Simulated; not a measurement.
**Run report: P, geometry relaxation**

System: P (Cmce, 4 atoms in the cell).
Method: DFT r2SCAN, scalar-relativistic, plane waves, PAW, no spin polarisation.

The structure derives from an entry of the Crystallography Open Database. Figures and captions count atoms from 1; the log counts them from 0 in places.

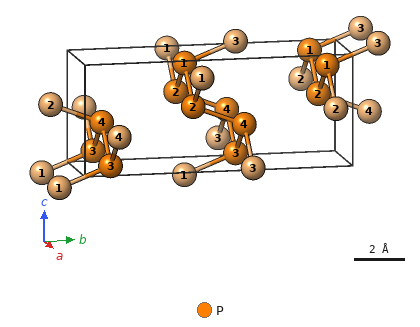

*The structure as given in the input (ball-and-stick view of the cell 2 times as large as that of the calculation, set on its symmetry axes, seen slightly off an axis; neighbours outside the cell are drawn fainter; atoms are numbered from 1 in the order of the input). An atom can appear more than once, as a periodic image.*

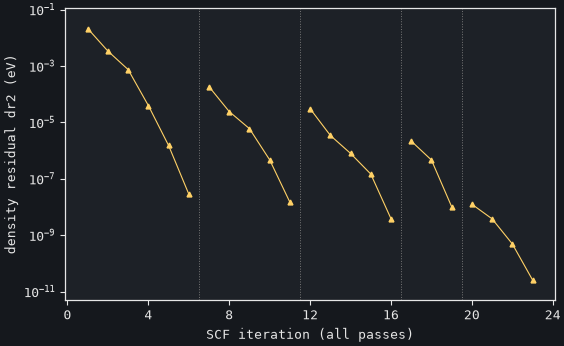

*Convergence of the self-consistent field: density residual dr2 against the SCF iteration. The dotted lines part the SCF passes of the relaxation: geometry steps, rejected trials and re-solves on a re-selected basis.*

The 5 passes take 3 to 6 iterations each, 23 in all.

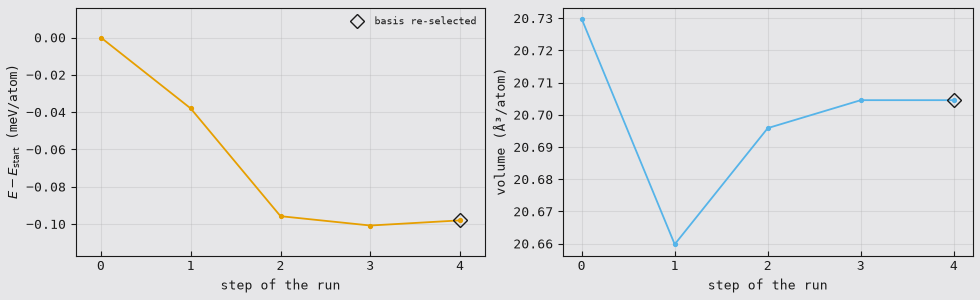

*Progress of the relaxation, step by step (the first geometry is step 0 here and step 1 in the log).*

Over 3 geometry steps the energy falls by 0.1 meV per atom. The largest force component goes from 0.027 to 0.0011 eV/Å. Pressure: −0.10 GPa at the start and 0.00 GPa at the end. The atoms keep their places relative to the cell (all moves are under 0.005 Å). Cell: a 3.306 → 3.300 Å (−0.2 %), b 10.998 → 11.020 Å (+0.2 %), c 4.561 → 4.555 Å (−0.1 %). Volume −0.1 %. The space group stays Cmce (No. 64). A last SCF at the same geometry on a re-selected plane-wave basis shifts the energy by +0.0 meV per atom.

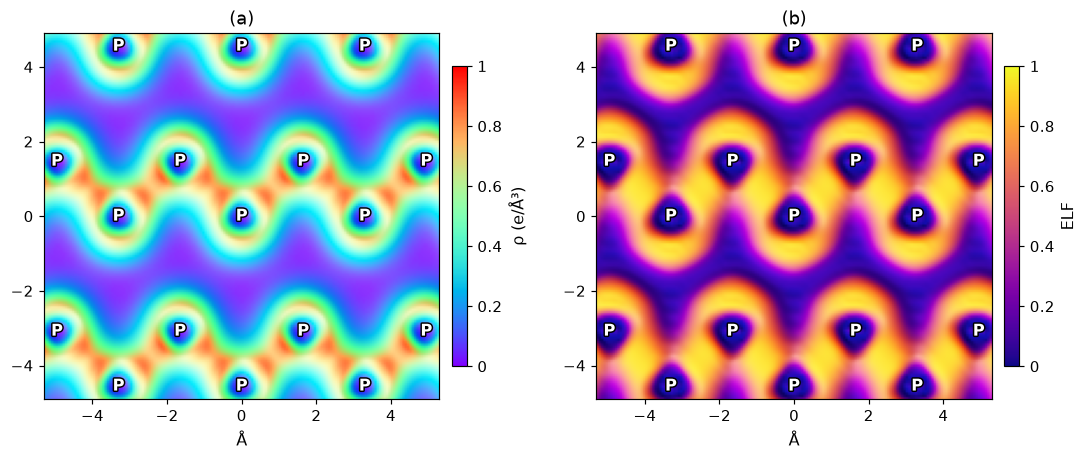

*(a) valence pseudo-density; (b) electron localisation function on the (010) plane of the conventional cell.*

Atoms in the plane: P. Away from the nuclei the density in this plane falls to 0.04 e/Å³ at its lowest. In a PAW calculation such maps are meaningful between the atoms, not at the nuclei.

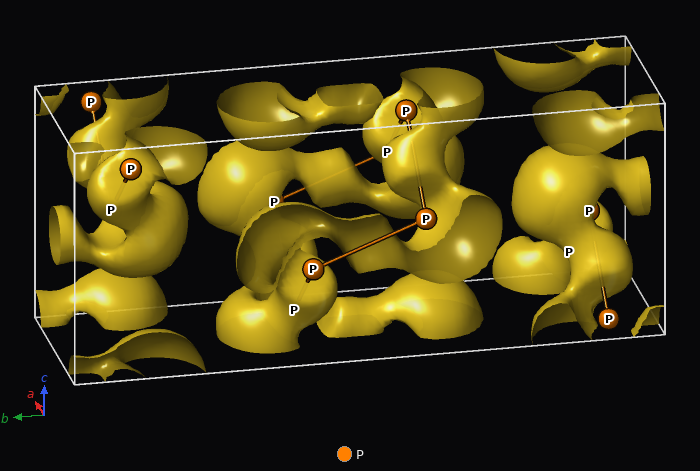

*Isosurface of the electron localisation function at 0.75 (yellow), seen at an oblique angle. Only the valence region is drawn (cores and ρ < 0.01 e/Å³ removed). Sticks mark near contacts. The outline is the cell set on symmetry axes.*

The ELF exceeds this value in sheets that run through the cell in two directions, counted in one cell of 8 atoms. 

The input and output of the run follow.

### Input
```yaml
crystal:
  lattice:
    - [1.653008736, -5.4990761489, 0.0]
    - [1.653008736, 5.4990761489, 0.0]
    - [0.0, 0.0, 4.5610122732]
  atoms:
    - { symbol: P, position: [0.095393476, 0.904606524, 0.9113265895] }
    - { symbol: P, position: [0.595393476, 0.404606524, 0.5886734105] }
    - { symbol: P, position: [0.904606524, 0.095393476, 0.0886734105] }
    - { symbol: P, position: [0.404606524, 0.595393476, 0.4113265895] }
basis:
  ecutwfc: 500
kpoints:
  mp_grid: { grid: [12, 12, 8] }
hamiltonian:
  xc: r2scan
scf:
  occupations: { method: gaussian, width: 0.01 }
output:
  forces: true
  stress: true
  eigenvalues: true
  write_density: true
  write_potential: true
  elf: true
  volumetric_format: npy
relax:
  adjacent_minimum: "off"
  f_tol: 0.005
  max_steps: 80
  cell: { stress_tol: 0.05 }
```

Run as:
```bash
dft run input.yaml --threads 2 --pin off --max-ram 5120MiB --backend cpu --events-out ev --progress --plain --runs-dir out
```

### The program's output
```
Engine: dft, aarch64-unknown-linux-gnu
Pseudopotentials: kind: paw
Pseudopotential: P, paw, valence charge 5, recommended cutoff 500 eV (meta_gga), P.paw
Functional definition: r2SCAN
  parameter k0 = 0.174
  parameter k1 = 0.065
  parameter a1 = 4.9479
  exchange = r2scan_x(k0 = k0, k1 = k1, a1 = a1)
  correlation = r2scan_c
Crystal: 4 atoms, lattice volume = 82.919 Å³
Basis set: ecut = 500 eV, 2107 PW (Γ), exchange–correlation on 180×180×144 points (64 copies of the dense FFT grid, shifted against one another)
Bands: 14, of which v1, the nominal top of the filled ones, is band 10 counted from 1 (9 counted from 0)
Symmetry: 8 space group operations
Space group: Cmce (ITA 64), of the structure as read, at distance tolerance 4.4e-5 Å
k-points: 215 of 1152
Non-local potential: P, projectors of the file, l = 0: 2, l = 1: 2, l = 2: 2
PAW form: soft (Blöchl's): semilocal exchange-correlation on the pseudo side does not see the compensation charge
PAW frozen core: P, regenerated for the run's functional (the file was generated under x = pbe(κ = 0.804, μ = 0.2195149727645171), c = pbe(β = 0.06672455060314922))
PAW one-centre angular grid: P, 302 points (default); XC on 160 Gauss nodes
Initial density: superposition of atomic densities (neutral atoms: chi_scale 0, normalization atom), corrected by the library's trained network
Initial wavefunctions: pseudopotential atomic-orbital guess
Functional: x = r2scan, c = r2scan; τ floored in thin density (d = 2e-4 eV/Å³)
SCF iter   1: F=—  HF=-3036.628705 eV  |F-HF|=—  |Δ(HF+E_count)|=         —  Δρ=4.61e-3  dr2=2.14e-2  dr2_τ=3.22e-2  ethr=1.77e-3  ⟨swp⟩=8.0  Hψ=23127  notcnv=0
preconditioner: auto → none  [insulator: Δε(μ)=0.262 eV  Ē_g=9.429 eV  σ=0.010 eV  W_gap=1.00  n_scr=12 (ndim 8)  ℏωp=18.2 eV  f_vac=0.000  D(μ)=0.00/eV (n_scr^D=0)  ε∞_Penn≈4.7]
SCF iter   2: F=—  HF=-3036.657769 eV  |F-HF|=—  |Δ(HF+E_count)|=   2.91e-2  Δρ=2.23e-3  dr2=3.38e-3  dr2_τ=1.21e-4  ethr=1.07e-4  ⟨swp⟩=3.7  Hψ=8762  notcnv=0
SCF iter   3: F=—  HF=-3036.657665 eV  |F-HF|=—  |Δ(HF+E_count)|=   1.04e-4  Δρ=1.07e-3  dr2=7.47e-4  dr2_τ=2.09e-5  ethr=1.69e-5  ⟨swp⟩=3.0  Hψ=5968  notcnv=0
SCF iter   4: F=—  HF=-3036.657672 eV  |F-HF|=—  |Δ(HF+E_count)|=   6.77e-6  Δρ=2.56e-4  dr2=3.96e-5  dr2_τ=1.66e-6  ethr=3.74e-6  ⟨swp⟩=2.1  Hψ=5414  notcnv=0
SCF iter   5: F=—  HF=-3036.657696 eV  |F-HF|=—  |Δ(HF+E_count)|=   2.34e-5  Δρ=4.92e-5  dr2=1.52e-6  dr2_τ=5.75e-8  ethr=1.98e-7  ⟨swp⟩=2.7  Hψ=6137  notcnv=0
SCF iter   6: F=-3036.657697 eV  HF=-3036.657697 eV  |F-HF|=2.04e-8  |Δ(HF+E_count)|=   9.60e-7  Δρ=6.85e-6  dr2=2.86e-8  dr2_τ=1.05e-9  ethr=5.00e-10  ⟨swp⟩=11.3  Hψ=29424  notcnv=0
SCF 1 converged in 6 iterations: F = -3036.657697 eV  dr2 = 2.86e-8
  Residual-converged pass: ⟨swp⟩=1.2  Hψ=3935  notcnv=0  max |occ|·‖R‖ = 7.1e-9 eV (tolerance 1.0e-8 eV)  dr2=2.86e-8  dr2_τ=1.05e-9  dr2_onsite=6.37e-10  max |Δocc| = 1.3e-98
  greatest PAW one-centre occupation: 0.806 electrons in one spin orbital (limit 2), on the P atom at site 3 (counted from 0), in its partial waves of l = 0
relax step   1: F+E_penalty+E_count = -3036.65769657 eV  Δ(F+E_penalty+E_count) = +0.000e0 eV  max|allowed force component| = 2.679e-2 eV/Å  Δτ_max = 0.0000 Å  P = -0.101 GPa  Ω = 82.919 Å³  (6 SCF iters, dr2 threshold 1.00e-7 eV, accepted)
Crystal: 4 atoms, lattice volume = 82.639 Å³
Initial density: handed on by an earlier stage of this run
Initial wavefunctions: those handed on with the density
iter 1 solved again at ethr=9.13e-7 eV; its pass at ethr=3.10e-3 eV (dr2=1.83e-4 eV) is discarded
SCF iter   1: F=—  HF=-3036.657693 eV  |F-HF|=—  |Δ(HF+E_count)|=         —  Δρ=4.31e-4  dr2=1.85e-4  dr2_τ=4.57e-5  ethr=9.13e-7  ⟨swp⟩=3.0  Hψ=25529  notcnv=0
preconditioner: auto → none  [insulator: Δε(μ)=0.241 eV  Ē_g=9.439 eV  σ=0.010 eV  W_gap=1.00  n_scr=12 (ndim 8)  ℏωp=18.3 eV  f_vac=0.000  D(μ)=0.00/eV (n_scr^D=0)  ε∞_Penn≈4.7]
SCF iter   2: F=—  HF=-3036.657847 eV  |F-HF|=—  |Δ(HF+E_count)|=   1.53e-4  Δρ=1.87e-4  dr2=2.42e-5  dr2_τ=4.20e-7  ethr=9.13e-7  ⟨swp⟩=2.1  Hψ=5615  notcnv=0
SCF iter   3: F=—  HF=-3036.657849 eV  |F-HF|=—  |Δ(HF+E_count)|=   1.99e-6  Δρ=7.90e-5  dr2=6.00e-6  dr2_τ=1.03e-7  ethr=1.21e-7  ⟨swp⟩=2.2  Hψ=4743  notcnv=0
SCF iter   4: F=—  HF=-3036.657849 eV  |F-HF|=—  |Δ(HF+E_count)|=  6.11e-10  Δρ=2.52e-5  dr2=4.69e-7  dr2_τ=1.19e-8  ethr=3.00e-8  ⟨swp⟩=2.1  Hψ=4604  notcnv=0
SCF iter   5: F=-3036.657849 eV  HF=-3036.657849 eV  |F-HF|=1.39e-8  |Δ(HF+E_count)|=   1.18e-7  Δρ=6.24e-6  dr2=1.47e-8  dr2_τ=2.98e-10  ethr=2.00e-9  ⟨swp⟩=12.1  Hψ=26556  notcnv=0
SCF 2 converged in 5 iterations: F = -3036.657849 eV  dr2 = 1.47e-8
relax step   2: F+E_penalty+E_count = -3036.65784881 eV  Δ(F+E_penalty+E_count) = -1.522e-4 eV  max|allowed force component| = 4.317e-2 eV/Å  Δτ_max = 0.0032 Å  P = +0.072 GPa  Ω = 82.639 Å³  energy of the carried Pulay correction = +2.766e-5 eV  (5 SCF iters, dr2 threshold 4.00e-7 eV, accepted)
Crystal: 4 atoms, lattice volume = 82.784 Å³
iter 1 solved again at ethr=1.72e-7 eV; its pass at ethr=3.10e-3 eV (dr2=3.43e-5 eV) is discarded
SCF iter   1: F=—  HF=-3036.658045 eV  |F-HF|=—  |Δ(HF+E_count)|=         —  Δρ=1.74e-4  dr2=3.06e-5  dr2_τ=1.07e-5  ethr=1.72e-7  ⟨swp⟩=3.9  Hψ=25596  notcnv=0
preconditioner: auto → none  [insulator: Δε(μ)=0.251 eV  Ē_g=9.435 eV  σ=0.010 eV  W_gap=1.00  n_scr=12 (ndim 8)  ℏωp=18.3 eV  f_vac=0.000  D(μ)=0.00/eV (n_scr^D=0)  ε∞_Penn≈4.7]
SCF iter   2: F=—  HF=-3036.658079 eV  |F-HF|=—  |Δ(HF+E_count)|=   3.43e-5  Δρ=7.72e-5  dr2=3.45e-6  dr2_τ=8.10e-8  ethr=1.53e-7  ⟨swp⟩=2.1  Hψ=4765  notcnv=0
SCF iter   3: F=—  HF=-3036.658080 eV  |F-HF|=—  |Δ(HF+E_count)|=   9.84e-7  Δρ=3.13e-5  dr2=7.94e-7  dr2_τ=1.53e-8  ethr=1.72e-8  ⟨swp⟩=2.2  Hψ=4676  notcnv=0
SCF iter   4: F=—  HF=-3036.658080 eV  |F-HF|=—  |Δ(HF+E_count)|=   9.72e-8  Δρ=1.20e-5  dr2=1.47e-7  dr2_τ=2.82e-9  ethr=3.97e-9  ⟨swp⟩=2.2  Hψ=4865  notcnv=0
SCF iter   5: F=-3036.658080 eV  HF=-3036.658080 eV  |F-HF|=9.45e-10  |Δ(HF+E_count)|=   4.86e-9  Δρ=2.63e-6  dr2=3.82e-9  dr2_τ=4.47e-11  ethr=6.67e-10  ⟨swp⟩=11.4  Hψ=24586  notcnv=0
SCF 3 converged in 5 iterations: F = -3036.658080 eV  dr2 = 3.82e-9
relax step   3: F+E_penalty+E_count = -3036.65808022 eV  Δ(F+E_penalty+E_count) = -2.314e-4 eV  max|allowed force component| = 1.396e-2 eV/Å  Δτ_max = 0.0016 Å  P = -0.004 GPa  Ω = 82.784 Å³  energy of the carried Pulay correction = +1.339e-5 eV  (5 SCF iters, dr2 threshold 1.33e-7 eV, accepted)
Crystal: 4 atoms, lattice volume = 82.818 Å³
iter 1 solved again at ethr=7.17e-9 eV; its pass at ethr=3.10e-3 eV (dr2=1.43e-6 eV) is discarded
SCF iter   1: F=—  HF=-3036.658097 eV  |F-HF|=—  |Δ(HF+E_count)|=         —  Δρ=6.11e-5  dr2=2.17e-6  dr2_τ=2.21e-6  ethr=7.17e-9  ⟨swp⟩=3.8  Hψ=25841  notcnv=0
preconditioner: auto → none  [insulator: Δε(μ)=0.244 eV  Ē_g=9.436 eV  σ=0.010 eV  W_gap=1.00  n_scr=12 (ndim 8)  ℏωp=18.2 eV  f_vac=0.000  D(μ)=0.00/eV (n_scr^D=0)  ε∞_Penn≈4.7]
SCF iter   2: F=—  HF=-3036.658100 eV  |F-HF|=—  |Δ(HF+E_count)|=   3.26e-6  Δρ=3.01e-5  dr2=4.63e-7  dr2_τ=5.53e-9  ethr=7.17e-9  ⟨swp⟩=2.0  Hψ=5156  notcnv=0
SCF iter   3: F=-3036.658100 eV  HF=-3036.658100 eV  |F-HF|=3.15e-9  |Δ(HF+E_count)|=   3.91e-8  Δρ=2.81e-6  dr2=1.02e-8  dr2_τ=2.75e-10  ethr=6.89e-11  ⟨swp⟩=9.7  Hψ=26137  notcnv=0
SCF 4 converged in 3 iterations: F = -3036.658100 eV  dr2 = 1.02e-8
relax step   4: F+E_penalty+E_count = -3036.65810021 eV  Δ(F+E_penalty+E_count) = -1.999e-5 eV  max|allowed force component| = 1.083e-3 eV/Å  Δτ_max = 0.0005 Å  P = -0.003 GPa  Ω = 82.818 Å³  energy of the carried Pulay correction = +9.967e-6 eV  (3 SCF iters, dr2 threshold 1.38e-8 eV, accepted)
Initial wavefunctions: pseudopotential atomic-orbital guess (no wavefunctions were taken with the density)
iter 1 solved again at ethr=1.14e-6 eV; its pass at ethr=3.10e-3 eV (dr2=2.29e-4 eV) is discarded
SCF iter   1: F=—  HF=-3036.658080 eV  |F-HF|=—  |Δ(HF+E_count)|=         —  Δρ=3.73e-6  dr2=1.25e-8  dr2_τ=1.64e-9  ethr=1.14e-6  ⟨swp⟩=4.0  Hψ=32757  notcnv=0
eigensolver tolerance schedule: the retry pair's looser diagonalisation over-reported the residual by 18252.52 of it (diagonalisation noise at an unbounded share of the residual, at the tolerance the schedule requests for it); recorded, not acted on — ethr = c·dr2/N_el stays at c = 1.0e-1
SCF iter   2: F=—  HF=-3036.658089 eV  |F-HF|=—  |Δ(HF+E_count)|=   9.24e-6  Δρ=2.10e-6  dr2=3.79e-9  dr2_τ=2.13e-10  ethr=6.26e-11  ⟨swp⟩=4.3  Hψ=8339  notcnv=0
SCF iter   3: F=—  HF=-3036.658089 eV  |F-HF|=—  |Δ(HF+E_count)|=  3.04e-10  Δρ=1.25e-6  dr2=4.89e-10  dr2_τ=6.61e-11  ethr=1.90e-11  ⟨swp⟩=2.0  Hψ=4449  notcnv=0
SCF iter   4: F=-3036.658089 eV  HF=-3036.658089 eV  |F-HF|=1.00e-11  |Δ(HF+E_count)|=  9.61e-10  Δρ=2.11e-7  dr2=2.58e-11  dr2_τ=4.83e-12  ethr=1.00e-12  ⟨swp⟩=7.2  Hψ=21595  notcnv=0
SCF 5 converged in 4 iterations: F = -3036.658089 eV  dr2 = 2.58e-11
relax step   5: F+E_penalty+E_count = -3036.65808885 eV  Δ(F+E_penalty+E_count) = +1.136e-5 eV  max|allowed force component| = 1.117e-3 eV/Å  Δτ_max = 0.0000 Å  P = -0.003 GPa  Ω = 82.818 Å³  stress off target by 8.85e-3 GPa  SCF on the basis re-selected at this cell (its energy is not comparable with the rows above)  (4 SCF iters)
basis re-selected at this cell: Δ(F+E_penalty+E_count) = +1.136e-5 eV, ΔP = -0.000 GPa vs the last step (what re-selecting the basis moved, of the pressure what is left beyond the Pulay correction that the steps carried, after the strain that the cell walked since its last selection, with what the two solves' SCF thresholds leave and, on support functions, any second-order correction that the steps lacked; it is no measure of the basis error at this ecutwfc). This SCF's stress stands 8.85e-3 GPa from its target on what of the cell is left free (relax.cell.stress_tol is 5.00e-2 GPa) and its largest allowed force component is 1.12e-3 eV/Å (relax.f_tol is 5.00e-3 eV/Å): within both
SCF converged after 4 iterations
Free energy (F): -3036.658089 eV
Harris-Foulkes:  -3036.658089 eV  (|F-HF|=1.00e-11)
Internal energy: -3036.658089 eV  (E = F + TS)
E sigma→0 (E₀):  -3036.658089 eV
Fermi energy:    6.743075 eV
--- Per-component energies (eV) ---
  E_band       = -9.941584
  E_kinetic    = 279.272921
  E_local      = -345.352750  (includes V_loc(G=0)·N_el)
  E_nonlocal   = 133.177886
  E_hartree    = 100.849891
  E_xc         = -232.576152
  E_vxc        = -259.465032  (∫ρ·V_xc dr)
  E_paw        = -2303.040252  (= ΣΔE_a)
  E_vpaw       = -31.347192  (= ΣTr[D̂ρ^β])
  E_aug_tail   = 0.000002  (compensation charges beyond the density's cutoff)
  E_vtau       = 12.072778  (kinetic-family band-sum trace: ∫τ·v_τ [+ j·A + Jᵃ·Aᵃ] dr)
  E_ewald      = -668.626266
  E_core_change = -0.363369  (= ΣΔE_core)
  E_smearing   = -0.000000  (= −TS)
  E_closure    = 0.000000  (closes the sum)
  Σ components = -3036.658089   (vs F -3036.658089, Δ=0.00e0)
--- Forces (eV/Å), atoms counted from 1 ---
  atom   1  P      0.00000000     0.00034046    -0.00111717
  atom   2  P      0.00000000     0.00034046     0.00111717
  atom   3  P      0.00000000    -0.00034046     0.00111717
  atom   4  P      0.00000000    -0.00034046    -0.00111717
  max |Σ_I F_I| component: 6.94e-18 eV/Å
--- Stress (GPa, compression-positive) ---
       -0.008850       0.000000       0.000000
        0.000000      -0.001125      -0.000000
        0.000000      -0.000000      -0.000505
  P = ⅓ Tr σ = -0.0035 GPa (-0.035 kbar)
--- Band table (eV; the first three rows and the last of 215) ---
  k-point 0: bands = ["-9.9030", "-7.0524", "-3.5973", "-0.4028", "1.5104", "1.5622", "2.3666", "3.7602", "3.9370", "5.3980", "7.3219", "7.8937", "8.7799", "9.6105"]
  k-point 1: bands = ["-9.8200", "-7.1899", "-3.5870", "-0.5647", "1.2744", "1.8920", "2.4279", "3.8909", "4.2792", "4.8140", "7.8008", "8.1338", "8.6551", "9.5219"]
  k-point 2: bands = ["-9.5755", "-7.5739", "-3.4684", "-1.1183", "1.1943", "2.6044", "2.7401", "3.7463", "3.8377", "5.1557", "8.1128", "8.3301", "9.1667", "9.3892"]
  k-point 214: bands = ["-8.6223", "-8.6223", "-3.0716", "-3.0716", "3.1681", "3.1681", "3.6846", "3.6846", "4.5952", "4.5952", "8.2720", "8.2720", "9.4538", "9.4538"]
--- Relaxed structure (4 steps of the walk, 4 accepted, 1 SCFs on fresh bases) ---
  F+E_penalty+E_count = -3036.65808885 eV   max|allowed force component| = 1.117e-3 eV/Å   (the final SCF, on the basis selected at the relaxed cell)
  cell:  # Å, volume = 82.8183 Å³
    - [1.6498005294159825, -5.509954544250286, 0.0]
    - [1.6498005294159825, 5.509954544250286, 0.0]
    - [0.0, 0.0, 4.55529685825816]
  atoms:
    - { symbol: P, position: [0.09542821459599804, 0.904571785404002, 0.9115553313994768] }
    - { symbol: P, position: [0.5954282145959979, 0.404571785404002, 0.5884446686005235] }
    - { symbol: P, position: [0.904571785404002, 0.09542821459599804, 0.08844466860052341] }
    - { symbol: P, position: [0.404571785404002, 0.5954282145959979, 0.4115553313994766] }
```

### Trajectory as extended XYZ (Å, eV, eV/Å), 5 frames, from step=1 to step=5
```
4
Lattice="1.6530 -5.4991 0.0000 1.6530 5.4991 0.0000 0.0000 0.0000 4.5610" Properties=species:S:1:pos:R:3:forces:R:3 step=1 energy=-3036.65770 pressure_GPa=-0.10
P     1.6530    4.4499    4.1566    0.0000  -0.0268  -0.0121
P     1.6530   -1.0492    2.6849    0.0000  -0.0268   0.0121
P     1.6530   -4.4499    0.4044    0.0000   0.0268   0.0121
P     1.6530    1.0492    1.8761    0.0000   0.0268  -0.0121
4
Lattice="1.6475 -5.5064 0.0000 1.6475 5.5064 0.0000 0.0000 0.0000 4.5548" Properties=species:S:1:pos:R:3:forces:R:3 step=2 energy=-3036.65785 pressure_GPa=0.07
P     1.6475    4.4550    4.1540    0.0000  -0.0124  -0.0432
P     1.6475   -1.0514    2.6782    0.0000  -0.0124   0.0432
P     1.6475   -4.4550    0.4008    0.0000   0.0124   0.0432
P     1.6475    1.0514    1.8766    0.0000   0.0124  -0.0432
4
Lattice="1.6500 -5.5075 0.0000 1.6500 5.5075 0.0000 0.0000 0.0000 4.5550" Properties=species:S:1:pos:R:3:forces:R:3 step=3 energy=-3036.65808 pressure_GPa=-0.00
P     1.6500    4.4563    4.1526    0.0000  -0.0079  -0.0140
P     1.6500   -1.0512    2.6798    0.0000  -0.0079   0.0140
P     1.6500   -4.4563    0.4024    0.0000   0.0079   0.0140
P     1.6500    1.0512    1.8751    0.0000   0.0079  -0.0140
4
Lattice="1.6498 -5.5100 0.0000 1.6498 5.5100 0.0000 0.0000 0.0000 4.5553" Properties=species:S:1:pos:R:3:forces:R:3 step=4 energy=-3036.65810 pressure_GPa=-0.00
P     1.6498    4.4583    4.1524    0.0000   0.0003  -0.0011
P     1.6498   -1.0516    2.6805    0.0000   0.0003   0.0011
P     1.6498   -4.4583    0.4029    0.0000  -0.0003   0.0011
P     1.6498    1.0516    1.8748    0.0000  -0.0003  -0.0011
4
Lattice="1.6498 -5.5100 0.0000 1.6498 5.5100 0.0000 0.0000 0.0000 4.5553" Properties=species:S:1:pos:R:3:forces:R:3 step=5 energy=-3036.65809 pressure_GPa=-0.00
P     1.6498    4.4583    4.1524    0.0000   0.0003  -0.0011
P     1.6498   -1.0516    2.6805    0.0000   0.0003   0.0011
P     1.6498   -4.4583    0.4029    0.0000  -0.0003   0.0011
P     1.6498    1.0516    1.8748    0.0000  -0.0003  -0.0011
```

### Key numbers

| quantity | value |
| --- | --- |
| outcome | converged |
| space group (tolerance 0.01 Å) | Cmce (64) |
| electrons treated | 20 |
| free energy | −3036.6581 eV |
| Fermi energy | 6.743 eV |
| gap on the k-point mesh | 0.24 eV |
| pressure | 0.00 GPa |
| final volume | 82.82 Å³ |
| largest force (length of the vector) at the end | 0.001 eV/Å |
| final cell | a = 5.752 Å, b = 5.752 Å, c = 4.555 Å, α = 90.00°, β = 90.00°, γ = 146.66° |
| hardware | 2 threads of Arm Neoverse V2, 24 GiB of memory available, shared host |
| wall time | 84 s (CPU time 2.8 min) |
| peak memory | 0.91 GiB |
